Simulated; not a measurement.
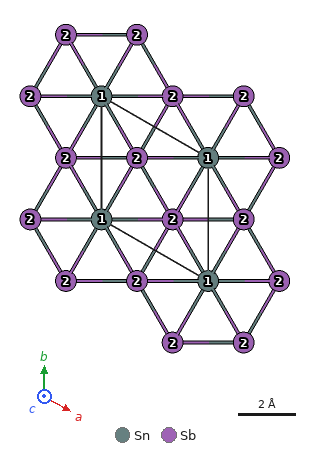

Starting structure of solid SnSb (built on the SnSb-type type). The picture is a ball-and-stick view of the conventional cell (3 times the calculation's cell), seen along the c axis. Lengths and directions refer to the drawn axes.

Method: DFT PBE, scalar-relativistic, plane waves, PAW.

Input
```yaml
crystal:
  lattice:
    - [2.1605681807, 1.2474046207, 3.5856205853]
    - [-2.1605681807, 1.2474046207, 3.5856205853]
    - [0.0, -2.4948092413, 3.5856205853]
  atoms:
    - { symbol: Sn, position: [0.0, 0.0, 0.0] }
    - { symbol: Sb, position: [0.5, 0.5, 0.5] }
basis:
  ecutwfc: 420
  ecutrho_ratio: 4
kpoints:
  mp_grid: { grid: [10, 10, 10] }
hamiltonian:
  xc: pbe
scf:
  occupations: { method: gaussian, width: 0.05 }
output:
  forces: true
  stress: true
  eigenvalues: true
relax:
  f_tol: 0.01
  max_steps: 60
  cell: { stress_tol: 0.04 }
```

Launched with:
```bash
dft run input.yaml --threads 4 --pin off --max-ram 7168MiB --backend cpu --events-out ev --progress --plain --runs-dir out
```

Where does the relaxation end?

Answer. The atoms keep their places relative to the cell (all moves are under 0.005 Å). The volume changes by +2.4 %, with a = b 4.321 → 4.375 Å (+1.2 %), c 10.757 → 10.743 Å (−0.1 %). Some distances before and after: Sn1–Sb2 3.072 → 3.096 Å. The space group stays R-3m (No. 166). After 4 accepted moves (5 points after the start) the energy has fallen by 5.7 meV per cell of the calculation. All forces vanish by symmetry, so only the cell relaxes. The pressure goes from 1.27 to 0.02 GPa. The SCF was repeated once at an unchanged geometry on a basis and grid sized afresh for the cell, which shifted the energy by 0.3 meV per cell of the calculation at most. The run took 8.9 s on 4 threads of Arm Neoverse V2, on a shared host, peak memory 0.45 GiB.

The end point in the same view:

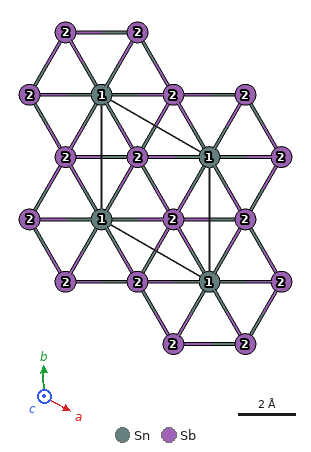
